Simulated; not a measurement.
## Electronic structure of Ca$_{3}$Ti$_{2}$O$_{7}$ in real space

```
CELL_PARAMETERS angstrom
19.26704 0.00000 0.00000
0.00000 5.38272 0.00000
0.00000 0.00000 5.44131
ATOMIC_POSITIONS crystal
Ca 0.00000 0.25428 0.01934
Ca 0.50000 0.75428 0.01934
Ca 0.00000 0.74572 0.51934
Ca 0.50000 0.24572 0.51934
Ca 0.18760 0.74151 0.47449
Ca 0.68760 0.24151 0.47449
Ca 0.31240 0.75849 0.97449
Ca 0.81240 0.25849 0.97449
Ca 0.31240 0.24151 0.47449
Ca 0.81240 0.74151 0.47449
Ca 0.18760 0.25849 0.97449
Ca 0.68760 0.75849 0.97449
Ti 0.09979 0.25031 0.49343
Ti 0.59979 0.75031 0.49343
Ti 0.40021 0.24969 0.99343
Ti 0.90021 0.74969 0.99343
Ti 0.09979 0.74969 0.99343
Ti 0.59979 0.24969 0.99343
Ti 0.40021 0.75031 0.49343
Ti 0.90021 0.25031 0.49343
O 0.38726 0.52242 0.22657
O 0.88726 0.02242 0.22657
O 0.11274 0.97758 0.72657
O 0.61274 0.47758 0.72657
O 0.38726 0.47758 0.72657
O 0.88726 0.97758 0.72657
O 0.11274 0.02242 0.22657
O 0.61274 0.52242 0.22657
O 0.41623 0.02192 0.27136
O 0.91623 0.52192 0.27136
O 0.08377 0.47808 0.77136
O 0.58377 0.97808 0.77136
O 0.41623 0.97808 0.77136
O 0.91623 0.47808 0.77136
O 0.08377 0.52192 0.27136
O 0.58377 0.02192 0.27136
O 0.30212 0.18323 0.00996
O 0.80212 0.68323 0.00996
O 0.19788 0.31677 0.50996
O 0.69788 0.81677 0.50996
O 0.00000 0.82393 0.98893
O 0.50000 0.32393 0.98893
O 0.00000 0.17607 0.48893
O 0.50000 0.67607 0.48893
O 0.19788 0.68323 0.00996
O 0.69788 0.18323 0.00996
O 0.30212 0.81677 0.50996
O 0.80212 0.31677 0.50996
```

Space group Cmc2₁; a cell that goes back to a database of computed crystals (as listed there, or changed since), not necessarily the ambient phase; computed without spin polarisation.

Theory: DFT PBEsol, scalar-relativistic, plane waves, PAW.

Core electrons are frozen (PAW), and the valence fields are smoothed inside the atomic spheres.

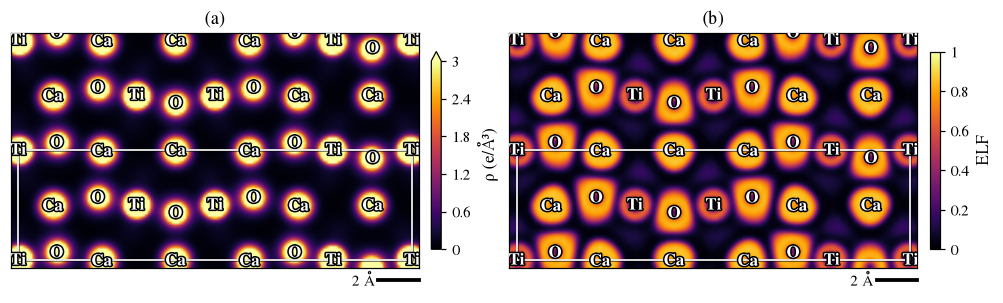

Figure 1. (a) valence pseudo-density; (b) electron localisation function on the (001) plane of the conventional cell.

Question: Read the bonding off the picture.

Answer: Atoms in the plane: Ca, Ti and O.
Ti–O (1.93 Å): the density is about 0.78 e/Å³ at the midpoint; the ELF peaks at about 0.85 in the valence shell of O, 0.6 Å from its nucleus, and is about 0.25 at the midpoint; no localised pair shows between them.
Ca–O (2.25 Å): ρ at the midpoint is about 0.35 e/Å³; the ELF peaks at about 0.85 in the valence shell of O, 0.6 Å from its nucleus, and drops to about 0.10 between the two atoms (an ionic contact with no shared pair).
Ti–O (1.96 Å): ρ is about 0.69 e/Å³ halfway; the ELF peaks at about 0.85 in the valence shell of O, 0.6 Å from its nucleus, and is about 0.20 at the midpoint: no shared electron pair shows on this line.
Ca–O (2.30 Å): ρ at the midpoint is about 0.32 e/Å³; the ELF peaks at about 0.85 in the valence shell of O, 0.6 Å from its nucleus, and drops to about 0.10 between the two atoms; a closed-shell, largely ionic contact.
Between the atoms the lowest density in this plane is 0.05 e/Å³.
The features right at Ca and Ti lie inside the PAW spheres, where the map follows smoothed inner orbitals and isn't to be read closely.

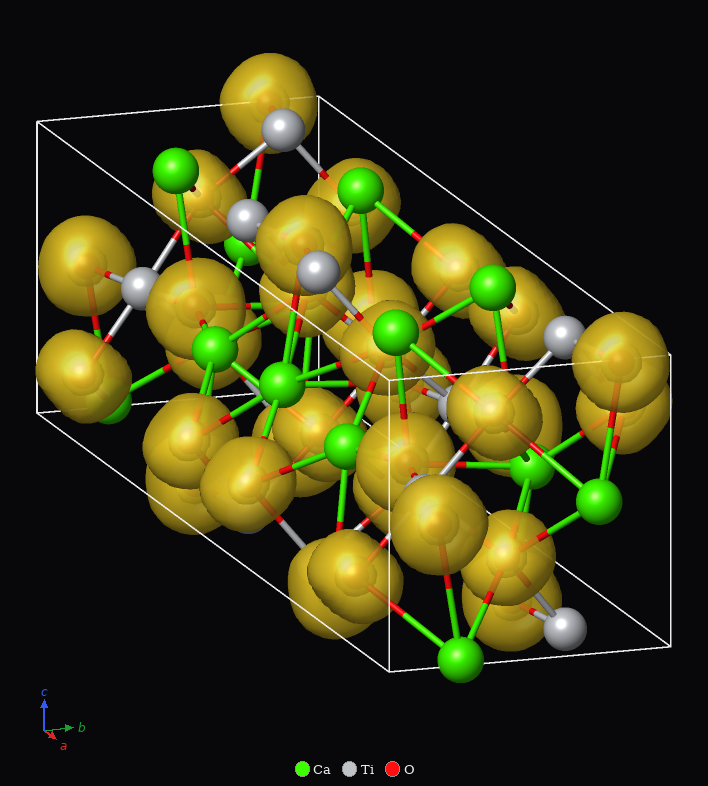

Figure 2. Isosurface of the electron localisation function at 0.7 (yellow), seen slightly off an axis. Only the valence region is drawn (cores and ρ < 0.01 e/Å³ removed). Sticks mark near contacts.

Question: Where are the electrons localised?

Answer: At this value the surface marks out 28 regions wrapped around O (the valence shell of each), counted in one cell of 48 atoms. Regions shared between cells count once. Along the contacts the grid gives the following. Ti–O (1.92 Å): the ELF peaks at about 0.80 in the valence shell of O, 0.6 Å from its nucleus, and is about 0.20 at the midpoint; no shared electron pair shows on this line.

Question: Does the calculation make it a metal, or give it a gap?

Answer: It is gapped, with a Kohn–Sham gap of 2.4 eV at the computed k-points, an upper bound to the gap of this method.

Timing: the PBEsol single point behind this (24 atoms in its input) took 98 s on 8 threads of Intel Xeon Platinum 8488C (Sapphire Rapids), with a peak memory of 3.7 GiB. The command was `dft run input.yaml --threads 8 --pin off --max-ram 22528MiB --backend cpu --events-out ev --progress --plain --runs-dir out`. The host was shared, so the time is rough. The program was a development build.
